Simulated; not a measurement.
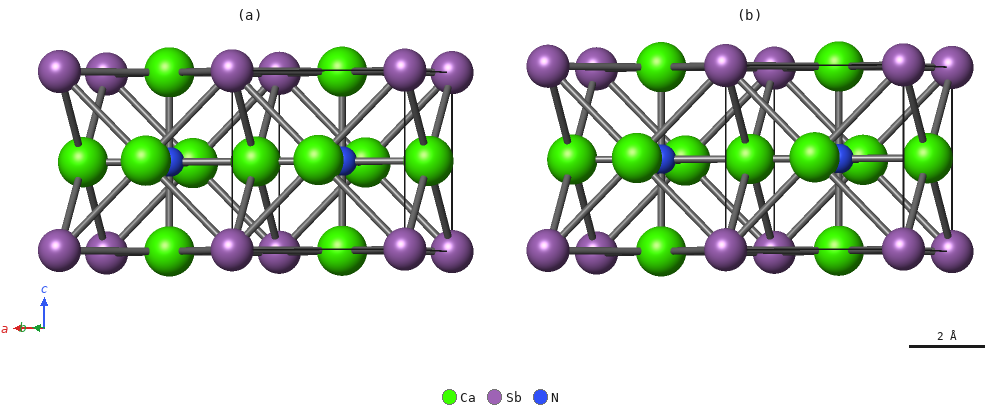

Left: a symmetric starting cell of Ca₃SbN (made from another compound by putting Sb in place of As). Right: the same structure after one change, at the same scale. The picture is a ball-and-stick view of the cell of the calculation, repeated 2 × 1 × 1 with one cell outlined, seen from a free direction.

Computed with DFT PBEsol, scalar-relativistic, plane waves, PAW. (plane-wave cutoff 420 eV; k-point mesh 8 × 8 × 8; occupations gaussian; smearing width 0.02 eV; no spin polarisation)

Question: What was changed?

Answer: All lengths are scaled by +2.9 % (volume +9.0 %), the atoms keeping their fractional coordinates. No relaxation follows. The starting cell wasn't computed here and needn't be at equilibrium, so the pressure needn't be due to the change alone.

Question: And its effect?

Answer: Near-neighbour distances before and after: Ca–Sb 3.416 → 3.515 Å, Ca–N 2.415 → 2.486 Å. The space group stays Pm-3m (No. 221). The pressure is −5.2 GPa (not all of it need come from the change, since the unchanged cell can be under pressure at this level too). All forces vanish by symmetry.

Run time: the PBEsol single point behind this (5 atoms in its input) needed 8.8 s of wall time on one thread (processor not recorded). The program was a development build.
